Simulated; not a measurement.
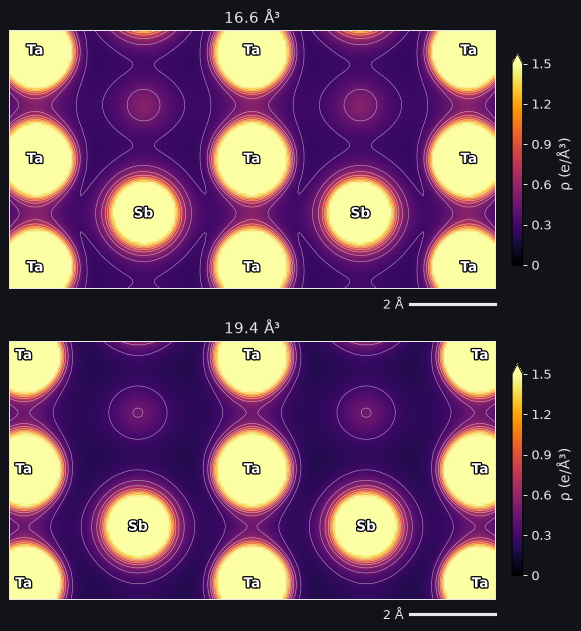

Ta₃Sb. The valence pseudo-density of cells scaled evenly to different volumes (given per atom above each panel), on the (100) plane of each (indices in the axes of the cell below), at one length scale and on one colour scale.

Theory: DFT r2SCAN, scalar-relativistic, plane waves, PAW.

Core electrons are frozen (PAW), and the valence fields are smoothed inside the atomic spheres.

The largest cell:

```cif
data_structure
_symmetry_space_group_name_H-M 'P 1'
_symmetry_Int_Tables_number 1
_cell_length_a 5.3732
_cell_length_b 5.3732
_cell_length_c 5.3732
_cell_angle_alpha 90.000
_cell_angle_beta 90.000
_cell_angle_gamma 90.000
_cell_volume 155.13
loop_
_atom_site_label
_atom_site_type_symbol
_atom_site_fract_x
_atom_site_fract_y
_atom_site_fract_z
_atom_site_occupancy
Ta1 Ta 0.25000 0.00000 0.50000 1
Ta2 Ta 0.50000 0.75000 0.00000 1
Ta3 Ta 0.75000 0.00000 0.50000 1
Ta4 Ta 0.50000 0.25000 0.00000 1
Ta5 Ta 0.00000 0.50000 0.75000 1
Ta6 Ta 0.00000 0.50000 0.25000 1
Sb1 Sb 0.00000 0.00000 0.00000 1
Sb2 Sb 0.50000 0.50000 0.50000 1
```

| volume (Å³/atom) | Ta–Ta contact in the plane (Å) | ρ at its midpoint (e/Å³) | pressure (GPa) | 
| --- | --- | --- | --- |
| 16.65 | 2.553 | 0.546 | 22.9 | 
| 17.20 | 2.581 | ? | ? | 
| 19.39 | 2.687 | 0.459 | −10.3 | 

Q: Estimate the missing row, and compare with the calculation.

A: Over the known rows ln ρ falls by 1.30 per Å of Ta–Ta distance (the line through the two), which gives 0.527 e/Å³ at 2.581 Å; the calculation gives 0.526 e/Å³. For the pressure, a straight line in volume between the neighbouring rows gives 16.2 GPa; the calculation gives 14.0, lower because pressure rises ever faster on compression.

Cost: 3 timed runs behind this (r2SCAN single point; inputs of 8 atoms) needed 23 to 25 s of wall time each, on 2 threads of virtual AMD Turin (Zen 5). Launch command: `dft run input.yaml --threads 2 --pin off --max-ram 5120MiB --backend cpu --events-out ev --progress --plain --runs-dir out`. The hosts were shared with other jobs. The program was a development build.
